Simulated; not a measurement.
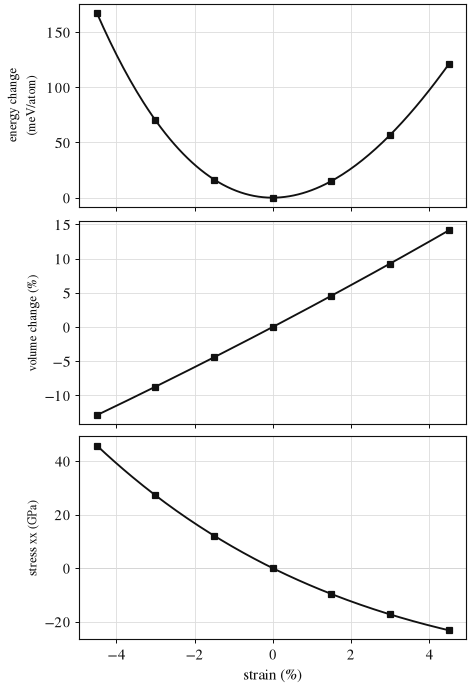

Plotted: energy change, volume change and stress xx against strain for SiNi₃, space group Pm-3m (No. 221).

Cell as given: a = 3.461 Å, b = 3.461 Å, c = 3.461 Å, α = 90.00°, β = 90.00°, γ = 90.00°; 4 atoms.

Method: energy, stress and cell of a relaxed crystal along a series of strains, atoms and what the cell freedom names relaxed within the symmetry; stress is positive in compression; plane waves with PAW datasets, Γ-centred k mesh; energies extrapolated to zero smearing. Level: PBEsol, no spin polarisation.

- wave cutoff: 420 eV
- k mesh: 16×16×16
- occupations: Gaussian
- smearing width: 0.1 eV
- strain kind: isotropic
- cell freedom: cell held, all vectors scaled

The stress yy equals the stress xx; the stress zz equals the stress xx.

The numbers behind the figure:

```
strain (%)  energy change (meV/atom)  volume change (%)  stress xx (GPa)
      -4.5                       167             -12.90            45.77
      -3.0                        70              -8.73            27.14
      -1.5                        16              -4.43            12.07
       0.0                         0               0.00            -0.05
       1.5                        15               4.57            -9.70
       3.0                        57               9.27           -17.32
       4.5                       121              14.12           -23.24
```

Note: no spin polarisation, a magnetic state may lie lower.

Time and hardware: 7 timed runs behind this (PBEsol single point; inputs of 4 atoms) took 10 to 15 s of wall time each (median 12 s), on one thread of Arm Neoverse V1 or Arm Neoverse V2. Launch command: `dft run input.yaml --threads 1 --pin off --max-ram 2560MiB --backend cpu --events-out ev --progress --plain --runs-dir out`. The hosts were shared, so the times are rough. The program was a development build.
